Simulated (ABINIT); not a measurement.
**Run report: TiPd, geometry relaxation (part 1 of 3)**

System: TiPd (2 atoms in the cell).
Method: Kohn-Sham DFT of a periodic cell, LDA, JTH PAW LDA v2.0, no spin polarisation (ABINIT 10.8.3).

The structure derives from a Materials Project entry.

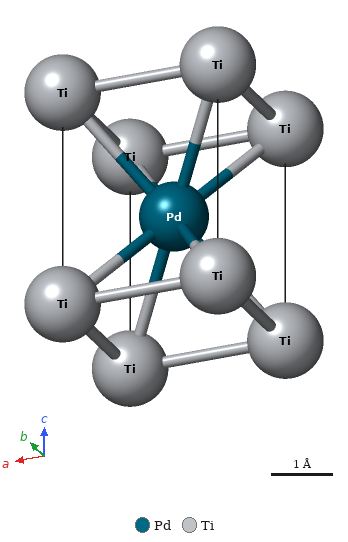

The structure as given in the input (ball-and-stick view of the cell of the calculation, seen at an oblique angle).

**Summary**

```csv
quantity,value
outcome,converged
space group (tolerance 0.01 Å),P4/mmm (123)
electrons treated,30
free energy,−5111.6117 eV
Fermi energy,11.236 eV
gap on the k-point mesh,none (metallic)
pressure,0.00 GPa
final volume,29.08 Å³
largest force (length of the vector) at the end,under 0.001 eV/Å
final cell,"a = 2.766 Å, b = 2.766 Å, c = 3.801 Å, α = 90.00°, β = 90.00°, γ = 90.00°"
hardware,"1 thread of Arm Neoverse V2, 24 GiB of memory available, shared host"
```

**The input**
```
pp_dirpath "./"
pseudos "Pd.LDA_PW-JTH.xml, Ti.LDA_PW-JTH.xml"

acell 5.3190292061 5.3190292061 7.305235676
rprim
     1.0000000000     0.0000000000     0.0000000000
     0.0000000000     1.0000000000     0.0000000000
     0.0000000000     0.0000000000     1.0000000000
ntypat 2
znucl 46 22
natom 2
typat 1 2
xred
     0.5000000000     0.5000000000     0.5000000000
     0.0000000000     0.0000000000     0.0000000000
chkprim 0
chksymtnons 0
tolsym 1.0e-6

ecut 22.0
pawecutdg 44.0
pawovlp -1

kptopt 1
ngkpt 9 9 7
nshiftk 1
shiftk 0.0 0.0 0.0

ixc 7

nband 19
occopt 3
tsmear 0.00183747

nstep 100
tolvrs 1.0e-9

iomode 3
prtwf 0
prtden 0
prteig 0
prtebands 0
enunit 1

ionmov 2
ntime 60
tolmxf 5.0e-5
optcell 2
dilatmx 1.08
ecutsm 0.5
```

Launch command:
```bash
abinit run.abi > log 2>&1
```

**What the program printed**
```
.Version 10.8.3 of ABINIT
 Symmetries : space group P4/m m m (#123); Bravais tP (primitive tetrag.)
================================================================================
 Values of the parameters that define the memory need of the present run
     intxc =       0    ionmov =       2      iscf =      17    lmnmax =      18
     lnmax =       6     mgfft =      36  mpssoang =       3    mqgrid =    3001
     natom =       2  nloc_mem =       2    nspden =       1   nspinor =       1
    nsppol =       1      nsym =      16    n1xccc =       1    ntypat =       2
    occopt =       3   xclevel =       1
       mpw =        1296          nfft =       26244          nkpt =          60
 PAW method is used; the additional fine FFT grid is defined by:
   mgfftf=        48    nfftf =     62208
================================================================================
================================================================================

--------------------------------------------------------------------------------
------------- Echo of variables that govern the present computation ------------
--------------------------------------------------------------------------------
 -outvars: echo values of preprocessed input variables --------
            acell      5.3190292061E+00  5.3190292061E+00  7.3052356760E+00 Bohr
              amu      1.06420000E+02  4.78800000E+01
          chkprim           0
      chksymtnons           0
          dilatmx      1.08000000E+00
             ecut      2.20000000E+01 Hartree
           ecutsm      5.00000000E-01 Hartree
           enunit           1
           ionmov           2
                       outvar_i_n : Printing only first  50 k-points.
              ixc           7
                       outvar_i_n : Printing only first  50 k-points.
         kptrlatt        9    0    0      0    9    0      0    0    7
          kptrlen      4.78712629E+01
            natom           2
            nband          19
            ngfft          27      27      36
          ngfftdg          36      36      48
             nkpt          60
            nstep         100
             nsym          16
            ntime          60
           ntypat           2
                       prtocc : prtvol=0, do not print more k-points.
           occopt           3
          optcell           2
        pawecutdg      4.40000000E+01 Hartree
          pawovlp     -1.0000000000E+00
           prtden           0
        prtebands           0
           prteig           0
            prtwf           0
          spgroup         123
           tolsym      1.00000000E-06
           tolvrs      1.00000000E-09
           tsmear      1.83747000E-03 Hartree
            typat      1  2
           useylm           1
                       outvars : Printing only first  50 k-points.
           xangst      1.4073545190E+00  1.4073545190E+00  1.9328821187E+00
                       0.0000000000E+00  0.0000000000E+00  0.0000000000E+00
            xcart      2.6595146030E+00  2.6595146030E+00  3.6526178380E+00
                       0.0000000000E+00  0.0000000000E+00  0.0000000000E+00
             xred      5.0000000000E-01  5.0000000000E-01  5.0000000000E-01
                       0.0000000000E+00  0.0000000000E+00  0.0000000000E+00
            znucl       46.00000   22.00000

================================================================================

 chkinp: Checking input parameters for consistency.

================================================================================
== DATASET  1 ==================================================================

--- !DatasetInfo
iteration_state: {dtset: 1, }
dimensions: {natom: 2, nkpt: 60, mband: 19, nsppol: 1, nspinor: 1, nspden: 1, mpw: 1296, }
cutoff_energies: {ecut:  22.0, pawecutdg:  44.0, }
electrons: {nelect:   3.00000000E+01, charge:   0.00000000E+00, occopt:   3.00000000E+00, tsmear:   1.83747000E-03, }
meta: {optdriver: 0, ionmov: 2, optcell: 2, iscf: 17, paral_kgb: 0, }
...

 Exchange-correlation functional for the present dataset will be:
  LDA: Perdew-Wang 92 LSD fit to Ceperley-Alder data - ixc=7
  J.P.Perdew and Y.Wang, PRB 45, 13244 (1992)

 Real(R)+Recip(G) space primitive vectors, cartesian coordinates (Bohr,Bohr^-1):
 R(1)=  5.3190292  0.0000000  0.0000000  G(1)=  0.1880042  0.0000000  0.0000000
 R(2)=  0.0000000  5.3190292  0.0000000  G(2)=  0.0000000  0.1880042  0.0000000
 R(3)=  0.0000000  0.0000000  7.3052357  G(3)=  0.0000000  0.0000000  0.1368881
 Unit cell volume ucvol=  2.0668025E+02 bohr^3
 Angles (23,13,12)=  9.00000000E+01  9.00000000E+01  9.00000000E+01 degrees

 Coarse grid specifications (used for wave-functions):

 getcut: wavevector=  0.0000  0.0000  0.0000  ngfft=  27  27  36
         ecut(hartree)=     25.661   => boxcut(ratio)=   2.14359

 Fine grid specifications (used for densities):

 getcut: wavevector=  0.0000  0.0000  0.0000  ngfft=  36  36  48
         ecut(hartree)=     51.322   => boxcut(ratio)=   2.03747

--- Pseudopotential description ------------------------------------------------
- pspini: atom type   1  psp file is ./Pd.LDA_PW-JTH.xml
 Pseudopotential format is: paw10
 basis_size (lnmax)=  6 (lmn_size= 18), orbitals=   0   0   1   1   2   2
 Spheres core radius: rc_sph= 2.51164926
 Shapefunction is SIN type: shapef(r)=[sin(pi*r/rshp)/(pi*r/rshp)]**2
 Radius for shape functions =  2.51164926
 Compensation charge density is not taken into account in XC energy/potential

- pspini: atom type   2  psp file is ./Ti.LDA_PW-JTH.xml
 Pseudopotential format is: paw10
 basis_size (lnmax)=  6 (lmn_size= 18), orbitals=   0   0   1   1   2   2
 Spheres core radius: rc_sph= 2.30802695
 Shapefunction is BESSEL type: shapef(r,l)=aa(1,l)*jl(q(1,l)*r)+aa(2,l)*jl(q(2,l)*r)
 Radius for shape functions =  2.01037111
 Compensation charge density is not taken into account in XC energy/potential

   2.08991661E+03                                ecore*ucvol(ha*bohr**3)
--------------------------------------------------------------------------------

================================================================================

=== [ionmov= 2] Broyden-Fletcher-Goldfarb-Shanno method (forces)
================================================================================

--- Iteration: ( 1/60) Internal Cycle: (1/1)
--------------------------------------------------------------------------------

---SELF-CONSISTENT-FIELD CONVERGENCE--------------------------------------------

--- !BeginCycle
iteration_state: {dtset: 1, itime: 1, icycle: 1, }
solver: {iscf: 17, nstep: 100, nline: 4, wfoptalg: 10, }
tolerances: {tolvrs: 1.00E-09, }
...

     iter   Etot(hartree)      deltaE(h)  residm     nres2
 ETOT  1  -179.18669097306    -1.792E+02 6.727E+01 2.180E+02
 ETOT  2  -189.43763379823    -1.025E+01 1.308E+00 3.030E+02
 ETOT  3  -188.13693899472     1.301E+00 2.773E-01 9.642E+01
 ETOT  4  -187.87833765108     2.586E-01 2.819E-01 2.117E+01
 ETOT  5  -187.88478358141    -6.446E-03 6.720E-02 1.642E+01
 ETOT  6  -187.84503352020     3.975E-02 5.193E-02 6.081E-01
 ETOT  7  -187.84733816483    -2.305E-03 1.245E-02 3.106E-01
 ETOT  8  -187.84824275140    -9.046E-04 3.721E-02 8.561E-01
 ETOT  9  -187.86233726642    -1.409E-02 1.130E-02 6.805E+00
 ETOT 10  -187.84600345160     1.633E-02 3.279E-02 5.523E-02
 ETOT 11  -187.84672947190    -7.260E-04 1.757E-02 8.996E-02
 ETOT 12  -187.84659927515     1.302E-04 3.252E-03 2.101E-02
 ETOT 13  -187.84661375610    -1.448E-05 4.238E-03 5.353E-03
 ETOT 14  -187.84663090229    -1.715E-05 7.318E-04 4.948E-04
 ETOT 15  -187.84663423007    -3.328E-06 1.988E-03 3.512E-04
 ETOT 16  -187.84663453809    -3.080E-07 4.797E-04 8.585E-06
 ETOT 17  -187.84663484439    -3.063E-07 1.059E-03 1.868E-05
 ETOT 18  -187.84663488695    -4.256E-08 2.552E-04 3.151E-06
 ETOT 19  -187.84663490214    -1.519E-08 5.028E-04 1.556E-06
 ETOT 20  -187.84663490608    -3.942E-09 1.220E-04 2.452E-08
 ETOT 21  -187.84663490749    -1.414E-09 2.450E-04 2.454E-08
 ETOT 22  -187.84663490778    -2.866E-10 5.784E-05 4.380E-09
 ETOT 23  -187.84663490787    -9.427E-11 1.205E-04 9.193E-10

 At SCF step   23       nres2   =  9.19E-10 < tolvrs=  1.00E-09 =>converged.

 Cartesian components of stress tensor (hartree/bohr^3)
  sigma(1 1)=  2.86545329E-04  sigma(3 2)=  0.00000000E+00
  sigma(2 2)=  2.86545329E-04  sigma(3 1)=  0.00000000E+00
  sigma(3 3)=  3.17498471E-04  sigma(2 1)=  0.00000000E+00

--- !ResultsGS
iteration_state: {dtset: 1, itime: 1, icycle: 1, }
comment   : Summary of ground state results
lattice_vectors:
- [  5.3190292,   0.0000000,   0.0000000, ]
- [  0.0000000,   5.3190292,   0.0000000, ]
- [  0.0000000,   0.0000000,   7.3052357, ]
lattice_lengths: [   5.31903,    5.31903,    7.30524, ]
lattice_angles: [ 90.000,  90.000,  90.000, ] # degrees, (23, 13, 12)
lattice_volume:   2.0668025E+02
convergence: {deltae: -9.427E-11, res2:  9.193E-10, residm:  1.205E-04, diffor: null, }
etotal    :  -1.87846635E+02
entropy   :   0.00000000E+00
fermie    :   3.84066673E-01
cartesian_stress_tensor: # hartree/bohr^3
- [  2.86545329E-04,   0.00000000E+00,   0.00000000E+00, ]
- [  0.00000000E+00,   2.86545329E-04,   0.00000000E+00, ]
- [  0.00000000E+00,   0.00000000E+00,   3.17498471E-04, ]
pressure_GPa:  -8.7340E+00
xred      :
- [  5.0000E-01,   5.0000E-01,   5.0000E-01, Pd]
- [  0.0000E+00,   0.0000E+00,   0.0000E+00, Ti]
cartesian_forces: # hartree/bohr
- [ -0.00000000E+00,  -0.00000000E+00,  -0.00000000E+00, ]
- [ -0.00000000E+00,  -0.00000000E+00,  -0.00000000E+00, ]
force_length_stats: {min:   0.00000000E+00, max:   0.00000000E+00, mean:   0.00000000E+00, }
...

 Integrated electronic density in atomic spheres:
 ------------------------------------------------
 Atom  Sphere_radius  Integrated_density
    1        2.51165         17.02279316
    2        2.30803         10.18025351

---OUTPUT-----------------------------------------------------------------------

 Cartesian coordinates (xcart) [bohr]
  2.65951460305000E+00  2.65951460305000E+00  3.65261783800000E+00
  0.00000000000000E+00  0.00000000000000E+00  0.00000000000000E+00
 Reduced coordinates (xred)
  5.00000000000000E-01  5.00000000000000E-01  5.00000000000000E-01
  0.00000000000000E+00  0.00000000000000E+00  0.00000000000000E+00
 Cartesian forces (fcart) [Ha/bohr]; max,rms= 0.00000E+00 0.00000E+00 (free atoms)
 -0.00000000000000E+00 -0.00000000000000E+00 -0.00000000000000E+00
 -0.00000000000000E+00 -0.00000000000000E+00 -0.00000000000000E+00
 Gradient of E wrt nuclear positions in reduced coordinates (gred)
  0.00000000000000E+00  0.00000000000000E+00  0.00000000000000E+00
  0.00000000000000E+00  0.00000000000000E+00  0.00000000000000E+00
 Scale of Primitive Cell (acell) [bohr]
  5.31902920610000E+00  5.31902920610000E+00  7.30523567600000E+00
 Real space primitive translations (rprimd) [bohr]
  5.31902920610000E+00  0.00000000000000E+00  0.00000000000000E+00
  0.00000000000000E+00  5.31902920610000E+00  0.00000000000000E+00
  0.00000000000000E+00  0.00000000000000E+00  7.30523567600000E+00
 Unitary Cell Volume (ucvol) [Bohr^3]=  2.06680251496783E+02
 Angles (23,13,12)= [degrees]
  9.00000000000000E+01  9.00000000000000E+01  9.00000000000000E+01
 Lengths [Bohr]
  5.31902920610000E+00  5.31902920610000E+00  7.30523567600000E+00
 Stress tensor in cartesian coordinates (strten) [Ha/bohr^3]
  2.86545328704979E-04  0.00000000000000E+00  0.00000000000000E+00
  0.00000000000000E+00  2.86545328704979E-04  0.00000000000000E+00
  0.00000000000000E+00  0.00000000000000E+00  3.17498470764087E-04
 Total energy (etotal) [Ha]= -1.87846634907874E+02

--- Iteration: ( 2/60) Internal Cycle: (1/1)
--------------------------------------------------------------------------------

---SELF-CONSISTENT-FIELD CONVERGENCE--------------------------------------------

--- !BeginCycle
iteration_state: {dtset: 1, itime: 2, icycle: 1, }
solver: {iscf: 17, nstep: 100, nline: 4, wfoptalg: 10, }
tolerances: {tolvrs: 1.00E-09, }
...

     iter   Etot(hartree)      deltaE(h)  residm     nres2
 ETOT  1  -187.85488569916    -1.879E+02 2.600E+03 3.934E+00
 ETOT  2  -187.86005603722    -5.170E-03 1.388E+01 5.651E+00
 ETOT  3  -187.85155680135     8.499E-03 4.398E+00 2.711E+00
 ETOT  4  -187.84698369762     4.573E-03 1.265E+00 7.608E-02
 ETOT  5  -187.84784803801    -8.643E-04 3.394E-01 3.297E-02
 ETOT  6  -187.84792526147    -7.722E-05 7.226E-04 3.433E-02
 ETOT  7  -187.84789160930     3.365E-05 1.611E-02 7.824E-03
 ETOT  8  -187.84787721309     1.440E-05 2.545E-02 2.151E-03
 ETOT  9  -187.84788058317    -3.370E-06 2.965E-03 2.664E-03
 ETOT 10  -187.84788161539    -1.032E-06 8.693E-05 3.084E-03
 ETOT 11  -187.84788115330     4.621E-07 1.397E-05 2.885E-03
 ETOT 12  -187.84787748915     3.664E-06 4.483E-05 7.432E-04
 ETOT 13  -187.84787708574     4.034E-07 1.393E-06 1.828E-04
 ETOT 14  -187.84787704538     4.036E-08 1.043E-06 6.319E-05
 ETOT 15  -187.84787703066     1.472E-08 7.917E-07 1.326E-05
 ETOT 16  -187.84787704459    -1.393E-08 2.951E-07 8.434E-06
 ETOT 17  -187.84787704066     3.921E-09 3.603E-07 8.736E-06
 ETOT 18  -187.84787703111     9.556E-09 1.894E-07 1.529E-06
 ETOT 19  -187.84787703140    -2.898E-10 1.964E-07 1.067E-06
 ETOT 20  -187.84787702962     1.775E-09 4.455E-07 2.914E-08
 ETOT 21  -187.84787702991    -2.872E-10 1.338E-07 5.494E-08
 ETOT 22  -187.84787702991    -3.325E-12 8.768E-07 3.158E-08
 ETOT 23  -187.84787702992    -3.126E-12 1.907E-07 2.828E-08
 ETOT 24  -187.84787702990     1.555E-11 1.595E-06 1.297E-08
 ETOT 25  -187.84787702989     8.384E-12 3.427E-07 2.114E-09
 ETOT 26  -187.84787702989    -3.979E-13 2.218E-06 6.696E-10

 At SCF step   26       nres2   =  6.70E-10 < tolvrs=  1.00E-09 =>converged.
```
